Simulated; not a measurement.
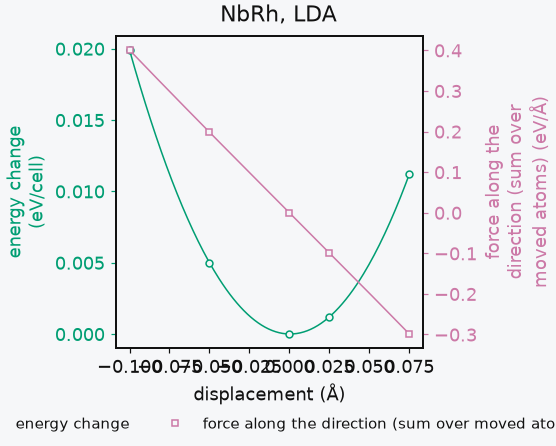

Method: all atoms of one element of a crystal moved along a line, all else fixed, by plane-wave density functional theory with PAW datasets, free energies less that of the undisturbed cell; scalar-relativistic. Level: LDA, no spin polarisation.

wave cutoff 420 eV; k mesh 16×16×12; occupations Gaussian; smearing width 0.15 eV; k shift (0, 0, 0) (mesh steps); start as given; moved element Rh; direction (1, 0, 0) (Cartesian unit vector).

Structure:
```xyz
2
Lattice="2.8420 0.0000 0.0000 0.0000 2.8420 0.0000 0.0000 0.0000 3.8090" Properties=species:S:1:pos:R:3 pbc="T T T"
Nb    0.0000    0.0000    0.0000
Rh    1.4210    1.4210    1.9045
```

Figure. Energy change and force along the direction (sum over moved atoms) against displacement for NbRh, space group P4/mmm (No. 123).

The energy rises on both sides of the starting structure, which is therefore the lowest of these points. The energy change is 0.0199 eV/cell at displacement −0.100 Å and 0.0112 eV/cell at 0.075 Å; the lowest computed point is at displacement 0.000 Å (0.0000 eV/cell). The force along the direction (sum over moved atoms) falls from 0.4006 eV/Å at displacement −0.100 Å to −0.2988 eV/Å at 0.075 Å, and changes sign near 0.000 Å.

Keep in mind: reference crystal is not relaxed.

Timing: 5 of the runs behind this (LDA single point; inputs of 2 atoms) needed 6.4 to 19 s of wall time each (median 17 s), on one thread (processor not recorded). Launch command: `dft run input.yaml --threads 1 --pin off --max-ram 1228MiB --backend cpu --events-out ev --progress --plain --runs-dir out`. The program was a development build.
